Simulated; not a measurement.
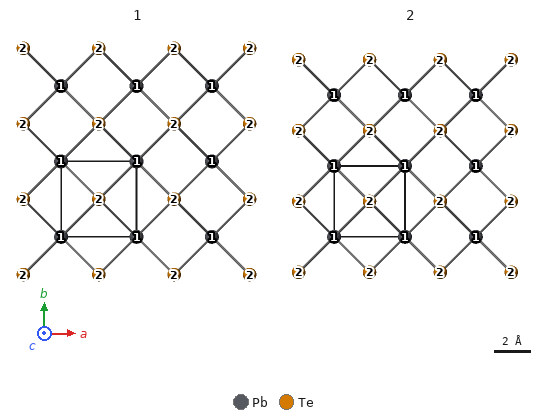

Two geometries of a crystal of TePb (a generated structure, set up in Pm-3m), drawn at one scale. One is the start of a relaxation, the other its converged end. A ball-and-stick model of the cell of the calculation, repeated 2 × 2 × 1 with one cell outlined, seen along the c axis.

Level of theory: DFT r2SCAN, scalar-relativistic, plane waves, PAW. (plane-wave cutoff 500 eV; k-point mesh 10 × 10 × 10; occupations gaussian; smearing width 0.1 eV; no spin polarisation; cell and atoms relaxed; force threshold 0.01 eV/Å; at most 60 steps)

Which of the two is the end point?

Answer. Structure 2 is the relaxed one. Case: I → Te, Tl → Pb on all its sites, cell and atoms relaxed. The energy falls by 0.256 eV per cell of the calculation in 3 accepted moves (4 points after the start). All forces vanish by symmetry, so only the cell relaxes. The pressure goes from −5.41 to −0.02 GPa. The SCF was repeated once at an unchanged geometry on a basis and grid sized afresh for the cell, which shifted the energy by 0.4 meV per cell of the calculation at most. No atom moves by more than 0.005 Å relative to the cell. The volume changes by −17.0 %, with a = b = c 4.244 → 3.988 Å (−6.0 %). Near-neighbour distances that change, for instance: Pb1–Te2 3.675 → 3.454 Å. The space group stays Pm-3m (No. 221). Cost: 26 s on 1 thread of Oxide Virtual Turin-like Processor (Zen 5) (shared host), peak memory 0.61 GiB.
